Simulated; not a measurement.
Consider HfS.

The calculation's input:

```
crystal:
  lattice:
    - [3.4044916138, 0.0, 0.0]
    - [-1.7022458069, 2.9483762245, 0.0]
    - [0.0, 0.0, 3.448782605]
  atoms:
    - { symbol: Hf, position: [0.0, 0.0, 0.0] }
    - { symbol: S, position: [0.66666667, 0.33333333, 0.5] }
basis:
  ecutwfc: 420
kpoints:
  mp_grid: { grid: [15, 15, 12] }
hamiltonian:
  xc: pbe
scf:
  occupations: { method: gaussian, width: 0.1 }
output:
  forces: true
  stress: true
  eigenvalues: true
  write_density: true
  write_potential: true
  elf: true
  volumetric_format: npy
```

Launched as:

```sh
dft run input.yaml --threads 1 --pin off --max-ram 1331MiB --backend cpu --events-out ev --progress --plain --runs-dir out
```

Below, planes, directions and counts refer to the conventional cell (a = 3.40 Å, b = 3.40 Å, c = 3.45 Å, α = 90.00°, β = 90.00°, γ = 120.00°).

Space group P-6m2; a structure from a database of computed crystals, not necessarily the ambient phase; changed on purpose from its base cell (functional PBE, strained and moved within the space group).

All numbers below come from DFT PBE, scalar-relativistic, plane waves, PAW.

Q: What can the converged valence pseudo-density and electron localisation function tell about the bonding?

A: Hf–S (2.61 Å): ρ is about 0.36 e/Å³ halfway; the ELF peaks at about 0.85 in the valence shell of S, 0.8 Å from its nucleus, and is about 0.30 at the midpoint (no localised pair shows between them).
The ELF has a maximum of about 0.80 in the space between the atoms, on no atom or two-centre bond.

Q: Metal or insulator at this level of theory?

A: It has no gap at the Fermi level at this level of theory.

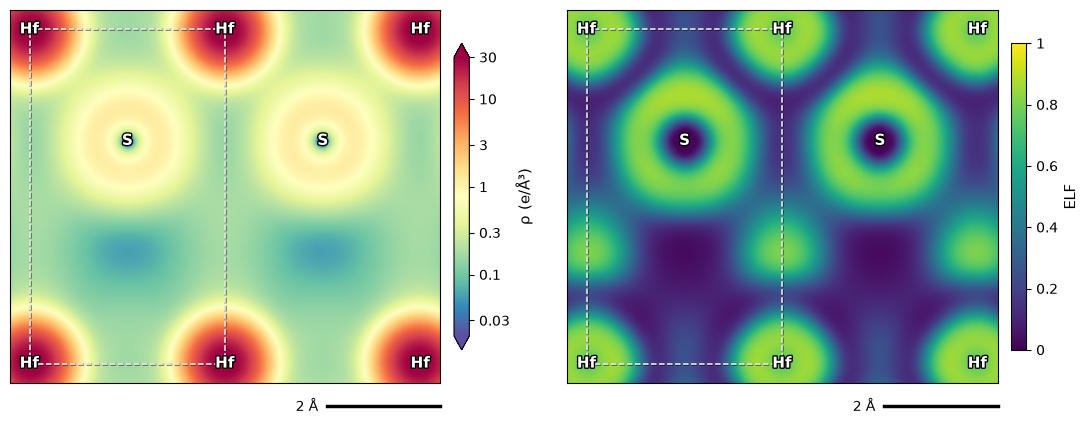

Computed valence pseudo-density and electron localisation function on the (110) plane of the conventional cell, in this order. 

In a PAW calculation such maps are meaningful between the atoms, not at the nuclei.

The PBE single point behind this (2 atoms in its input) needed 22 s of wall time on one thread (processor not recorded). The program was a development build.
